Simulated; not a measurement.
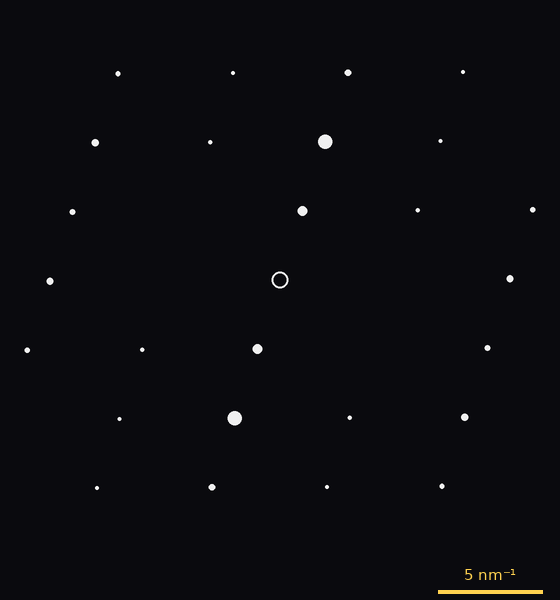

Kinematic zone-axis pattern, calculated for 80 keV electrons with B = 0.5 Å².

It belongs to Co3O4, space group Fd-3m (No. 227), a = 8.065 Å. Structure: the input geometry of an electronic-structure calculation (not necessarily at equilibrium).

Determine the zone axis from the geometry of the pattern.

The spots form a centred rectangular net whose two shortest vectors correspond to d = 2.85 Å and 1.80 Å, 71.6° apart. They index as -2 2 0 and 0 2 -4 (itself extinct), so the zone axis is ±[221] (or an equivalent direction of <221>).

Which reflections of this zone are missing, and why?

The lattice centring (F) removes all reflections that break h + k = 2n, h + l = 2n; a glide plane extinguishes reflections such as 0 2 -4, 2 0 -4. In a thicker crystal double diffraction can put intensity into those places emptied by glide planes or screw axes that lie on the net of the visible spots, but never into those emptied by centring.

The run behind this (14 atoms in its input) needed 2 min (wall time) on 2 threads of Arm Neoverse V1, with a peak memory of 0.91 GiB. The host was shared, and the program was a development build.
